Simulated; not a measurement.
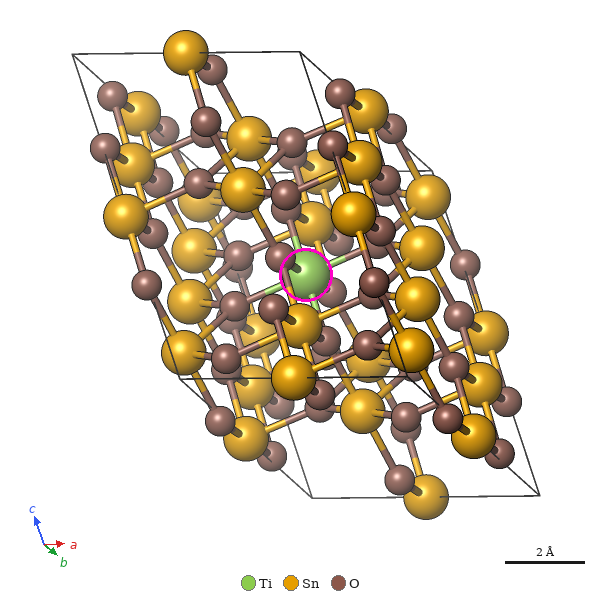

Ball-and-stick drawing of the structure, looking from a general direction. Thin lines show the supercell, with boundary atoms drawn in all their periodic places. The host is SnO2, in a cell of 48 sites, and the cell is neutral. A ring marks the defect's site.

Q: How does this supercell depart from the perfect host?

A: Titanium on a tin site (a substitutional impurity). It is bonded to six O in a distorted octahedral arrangement at about 2.0 Å. Some metal-metal contacts may not be counted.

Results below were computed with an electronic-structure code, DFT PBE, scalar-relativistic, plane waves, PAW; the settings were a basis cut at 420 eV, a 2×2×2 grid in reciprocal space, Gaussian smearing of 0.01 eV, collinear spins.

Q: Does the cell have a net magnetic moment?

A: No net moment in this solution.

The atoms were relaxed in the host's cell with DFT PBE, scalar-relativistic, plane waves, PAW.

The PBE relaxation behind this (48 atoms in its input) took 5.4 min on 4 threads (processor not recorded). Launch command: `dft run input.yaml --threads 4 --pin off --max-ram 6144MiB --backend cpu --events-out ev --progress --plain --runs-dir out`. The program was a development build.
